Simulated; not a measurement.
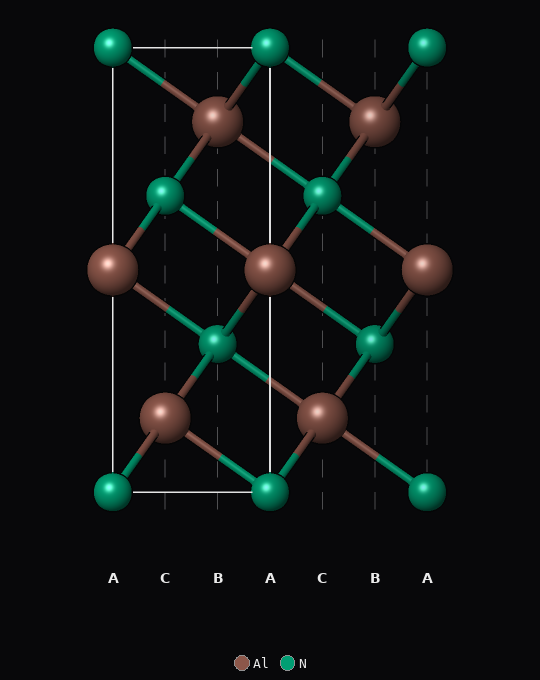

Projection along an edge of the hexagonal mesh, stacking direction [111] upwards. The dashed lines mark the three columns A (0, 0), B (1/3, 2/3) and C (2/3, 1/3). The box is the hexagonal cell of the face-centred cubic lattice. The sequence starts with the first layer at or above the cell's origin.

The compound is AlN (space group Fm-3m, No. 225), taken as the input geometry of an electronic-structure calculation (not necessarily at equilibrium).

Q: List the layers of one repeat.

A: N(A) – Al(C) – N(B) – Al(A) – N(C) – Al(B) (six layers in 7.05 Å).

Q: How are the N layers alone stacked?

A: N layers alone: ABC, the cubic close-packed type.

Q: Which positions between or in the N layers do the other atoms fill?

A: Al: three octahedral sites in each hexagonal cell.

Time and hardware: the LDA single point behind this (2 atoms in its input) took 0.57 s of wall time on one thread (processor not recorded). The program was a development build.
